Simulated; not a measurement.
System: TaN, space group P-62m, 6 atoms in the cell.

```xyz
6
Lattice="5.1960 0.0000 0.0000 -2.5980 4.4999 0.0000 0.0000 0.0000 2.9110" Properties=species:S:1:pos:R:3 pbc="T T T"
Ta    0.0000    0.0000    0.0000
Ta    2.5980    1.5000    1.4555
Ta    0.0000    2.9999    1.4555
N    -1.0206    1.7678    0.0000
N     1.5774    2.7321    0.0000
N     2.0412    0.0000    0.0000
```

Computed with an electronic-structure code: PBEsol, built-in PAW, no spin polarisation, no spin-orbit coupling, 6×6×9 k mesh, 420 eV cutoff, Fermi-Dirac smearing of 0.05 eV.

What does the calculation give for the electronic structure? The path is Γ–M–K–Γ–A–L–H–A|L–M|K–H.

A metal: 2 bands cross the Fermi level along this path. Bands cross the Fermi level on Γ–M, K–Γ, Γ–A, A–L and H–A, and not on M–K, L–H, L–M and K–H. At Γ the nearest levels lie 0.89 eV below and 0.59 eV above the Fermi level.

Spin-orbit coupling is left out, which matters for Ta. The PAW data sets were made with another functional. The cell is at −4 GPa in this functional.

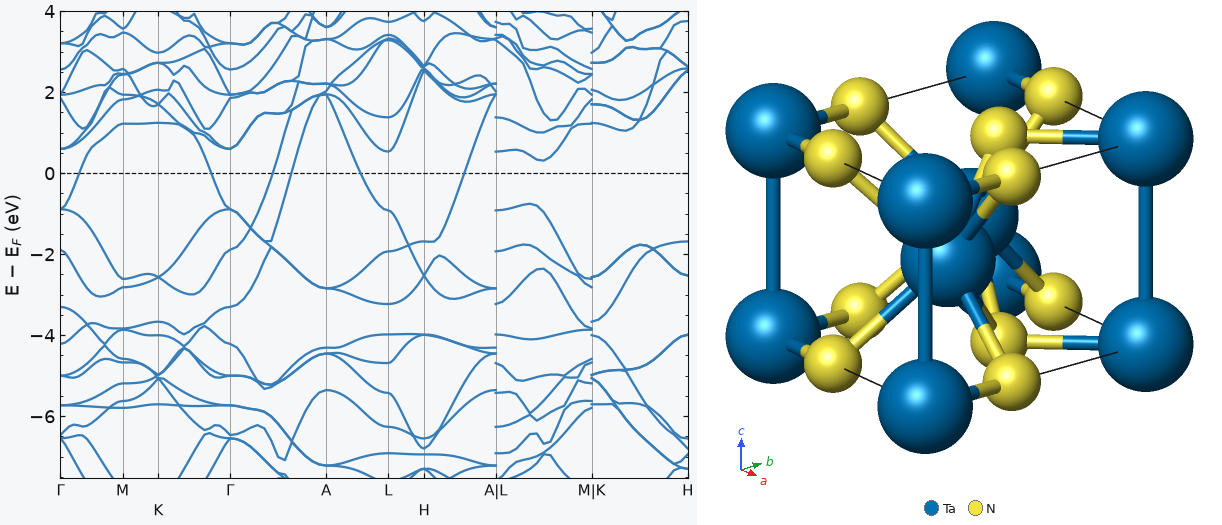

Band structure, beside the structure. Energies are counted from the Fermi level.

Timing: a run of the PBEsol band structure behind this (6 atoms in its input) took 43 s (wall time) on one thread of Intel Xeon at 2.3 GHz, with a peak memory of 0.47 GiB. The host was shared, so the time is rough. The program was a development build.
